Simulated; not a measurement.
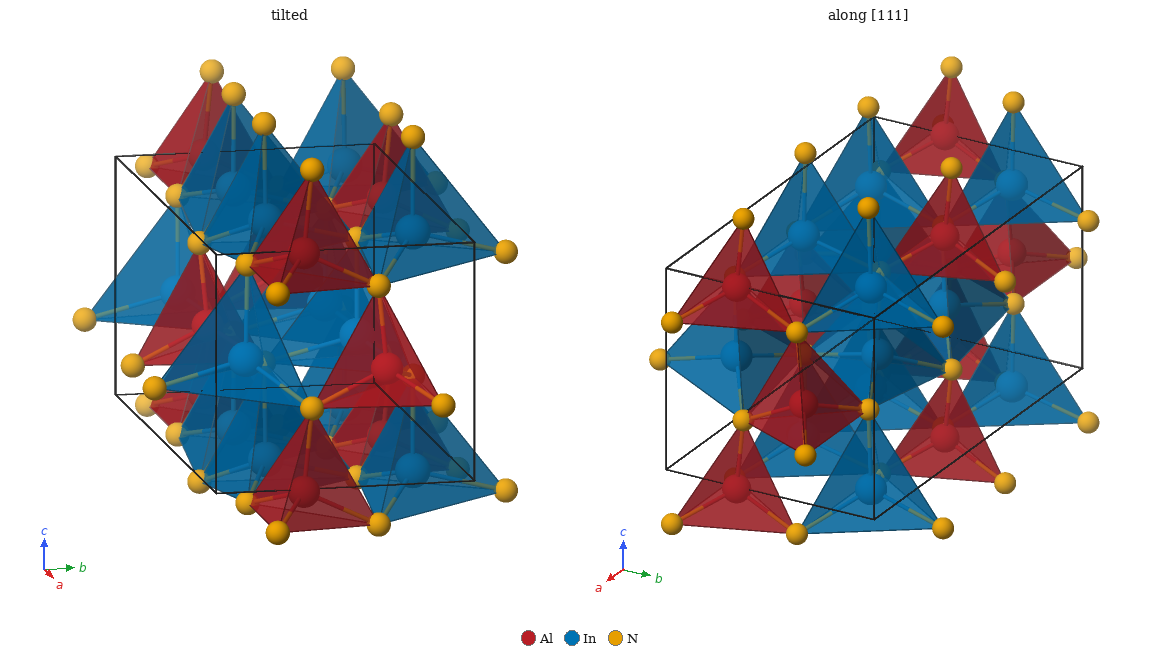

Drawn in the polyhedral manner and seen slightly off an axis and along [111]. The wireframe shows the conventional unit cell. Some neighbours outside the box are added. Cell: a = 9.880 Å, b = 5.676 Å, c = 5.245 Å, α = 90.00°, β = 90.00°, γ = 90.00°.

The stoichiometry is AlIn₂N₃. It belongs to space group Cmc2_1 (No. 36) and has a base-centred orthorhombic lattice. It has 24 atoms to the cell (4 Al, 8 In, 12 N). The polyhedra are AlN4 tetrahedra and InN4 tetrahedra; they share corners. The neighbours of Al are four N in a tetrahedral arrangement at about 1.8 Å. Each In atom has four N in a tetrahedral arrangement at about 2.1 Å around it. N takes two kinds of site: 8b with three In and one Al in a distorted tetrahedral arrangement (about 2.1 Å to In, 1.8 Å to Al); 4a with two Al and two In in a distorted tetrahedral arrangement (about 1.8 Å to Al, 2.1 Å to In). The bonds build a three-dimensional framework.

Origin of the cell: a structure listed in the Materials Project. It was relaxed with DFT PBE, scalar-relativistic, plane waves, PAW under a constraint or pressure on the cell, so some stress remains.

At this level of theory the run's own cell isn't at rest (compressed, at 25 GPa), so its distances can differ from those at equilibrium, the more so the softer the solid.

The run behind this (12 atoms in its input) took 2.1 min of wall time on 2 threads of AMD EPYC 7R43 (Zen 3), with a peak memory of 0.67 GiB. The command was `dft run input.yaml --threads 2 --pin off --max-ram 5120MiB --backend cpu --events-out ev --progress --plain --runs-dir out`. The host was shared with other jobs. The program was a development build.
